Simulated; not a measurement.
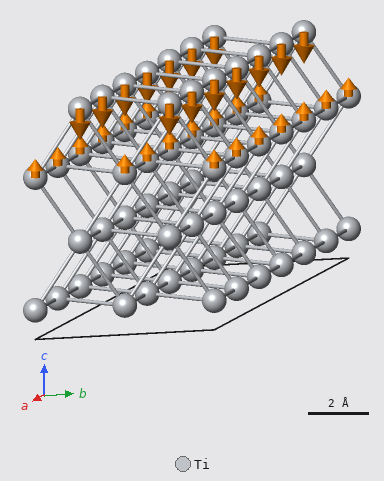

This is a constrained relaxation of a slab of composition Ti (cut from the Im-3m phase). The starting structure is drawn; orange arrows show the displacements, 10 times their true length.

A ball-and-stick model of the 1 × 2 repeat of the cell, outlined in the plane, without the vacuum, seen slightly off an axis.

Case: flat (1 1 0) slab. 12 atoms are held fixed.

All numbers below come from DFT PBEsol, scalar-relativistic, plane waves, PAW.

The input:
```yaml
crystal:
  lattice:
    - [16.6808554346, 0.0, 0.0]
    - [-1.8534283816, 2.6211435542, 0.0]
    - [0.0, 0.0, 21.0799076195]
  atoms:
    - { symbol: Ti, position: [0.0, 0.0, 0.0711578071] }
    - { symbol: Ti, position: [0.0, 0.5, 0.1788421929] }
    - { symbol: Ti, position: [0.1666666667, 1.0, 0.0711578071] }
    - { symbol: Ti, position: [0.1666666667, 0.5, 0.1788421929] }
    - { symbol: Ti, position: [0.3333333333, 1.0, 0.0711578071] }
    - { symbol: Ti, position: [0.3333333333, 0.5, 0.1788421929] }
    - { symbol: Ti, position: [0.5, 1.0, 0.0711578071] }
    - { symbol: Ti, position: [0.5, 0.5, 0.1788421929] }
    - { symbol: Ti, position: [0.6666666667, 1.0, 0.0711578071] }
    - { symbol: Ti, position: [0.6666666667, 0.5, 0.1788421929] }
    - { symbol: Ti, position: [0.8333333333, 1.0, 0.0711578071] }
    - { symbol: Ti, position: [0.8333333333, 0.5, 0.1788421929] }
    - { symbol: Ti, position: [0.0, 1.0, 0.2865265787] }
    - { symbol: Ti, position: [0.0, 0.5, 0.3942109645] }
    - { symbol: Ti, position: [0.1666666667, 1.0, 0.2865265787] }
    - { symbol: Ti, position: [0.1666666667, 0.5, 0.3942109645] }
    - { symbol: Ti, position: [0.3333333333, 1.0, 0.2865265787] }
    - { symbol: Ti, position: [0.3333333333, 0.5, 0.3942109645] }
    - { symbol: Ti, position: [0.5, 1.0, 0.2865265787] }
    - { symbol: Ti, position: [0.5, 0.5, 0.3942109645] }
    - { symbol: Ti, position: [0.6666666667, 1.0, 0.2865265787] }
    - { symbol: Ti, position: [0.6666666667, 0.5, 0.3942109645] }
    - { symbol: Ti, position: [0.8333333333, 1.0, 0.2865265787] }
    - { symbol: Ti, position: [0.8333333333, 0.5, 0.3942109645] }
basis:
  ecutwfc: 420
kpoints:
  mp_grid: { grid: [3, 14, 1] }
hamiltonian:
  xc: pbesol
scf:
  occupations: { method: gaussian, width: 0.1 }
output:
  forces: true
  eigenvalues: true
  populations: true
  write_density: true
  write_potential: true
  elf: true
  volumetric_format: npy
relax:
  adjacent_minimum: "off"
  f_tol: 0.02
  max_steps: 45
  constraints: [{ sites: [0, 1, 2, 3, 4, 5, 6, 7, 8, 9, 10, 11] }]
efield:
  axis: 3
  dipole_correction: true
  ramp_width: 0.04
```

Run as
```bash
dft run input.yaml --threads 4 --pin off --max-ram 11264MiB --backend cpu --events-out ev --progress --plain --runs-dir out
```

**Describe the change and its energy.**

The largest moves, 0.11 Å, are those of Ti14, Ti16, Ti18, Ti20, Ti22 and Ti24. Ti14 goes along the normal (−c). The cell doesn't change. Some distances before and after: Ti13–Ti14 2.780 → 2.642 Å, Ti13–Ti16 3.210 → 3.091 Å, Ti10–Ti21 2.780 → 2.833 Å. Among the angles between lasting bonds that change: Ti13–Ti14–Ti13 70.5° → 74.8°. After 3 geometry steps the energy has fallen by 0.275 eV per cell of the calculation. Largest force component left free by the constraints: 0.54 eV/Å at the start, 0.01 eV/Å at the end. Cost: 6.8 min on 4 threads of AMD EPYC 7R43 64-Core Processor (Zen 3), on a shared host, peak memory 4.5 GiB.
